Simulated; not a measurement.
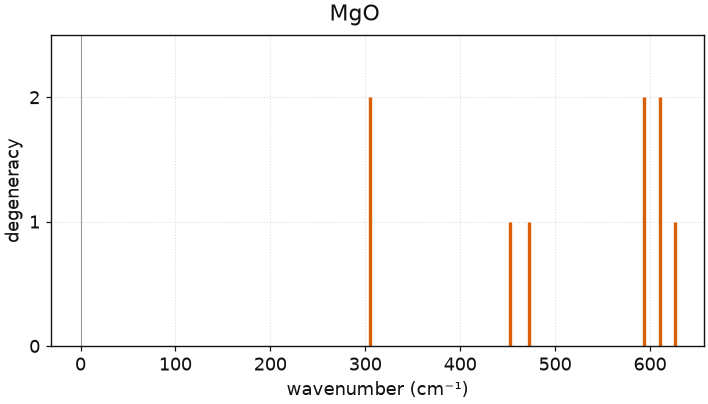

The figure shows the zone-centre optical phonon frequencies (the three acoustic modes are left out) for MgO, space group P6_3/mmc (No. 194).

The given structure:
```yaml
crystal:
  lattice:
    - [3.34653, 0.00000, 0.00000]
    - [-1.67327, 2.89818, 0.00000]
    - [0.00000, 0.00000, 4.02798]
  atoms:
    - { symbol: Mg, position: [0.66667, 0.33333, 0.75000] }
    - { symbol: Mg, position: [0.33333, 0.66667, 0.25000] }
    - { symbol: O, position: [0.66667, 0.33333, 0.25000] }
    - { symbol: O, position: [0.33333, 0.66667, 0.75000] }
```

Method: harmonic phonon frequencies at the zone centre with atoms at rest in the given cell, without the long-range term of polar modes, the three translations left out, imaginary frequencies are negative; plane waves with PAW datasets, Γ-centred k mesh. Level: LDA, no spin polarisation.

wave cutoff 420 eV; k mesh 12×12×6; occupations fixed; pressure 15 GPa; phonon method linear response.

This calculation gives: highest mode 626.0 cm⁻¹ and lowest optical mode 305.4 cm⁻¹.

Now the cell is expanded by 3.8 % in volume, to 10.14 Å³/atom, with shape and atoms relaxed (pressure 8 GPa against 15). What happens?

The highest mode falls from 626.0 to 592.5 cm⁻¹ (−5.4 %) and the lowest optical mode falls from 305.4 to 301.4 cm⁻¹ (−1.3 %). The shift of the highest mode amounts to a Grüneisen parameter of 1.47.

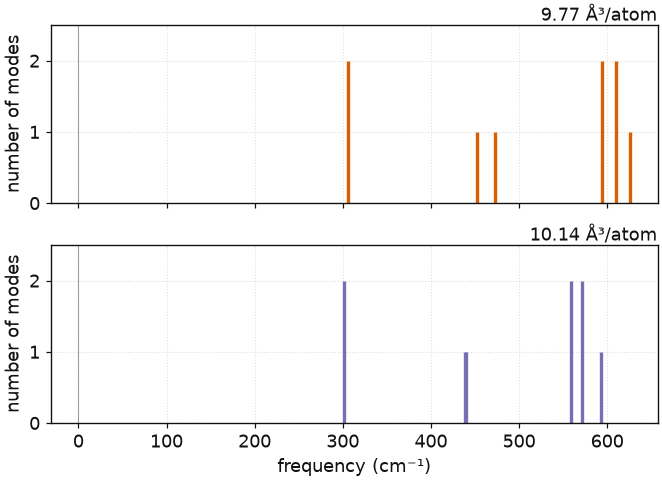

The two results together.

Cost: two timed runs behind this (LDA phonon) took 2.1 min of wall time each, on one thread of Intel Xeon Platinum 8488C (Sapphire Rapids). Launch command: `dft run input.yaml --threads 1 --pin off --max-ram 3072MiB --backend cpu --events-out ev --progress --plain --runs-dir out`. The hosts were shared, and the program was a development build.
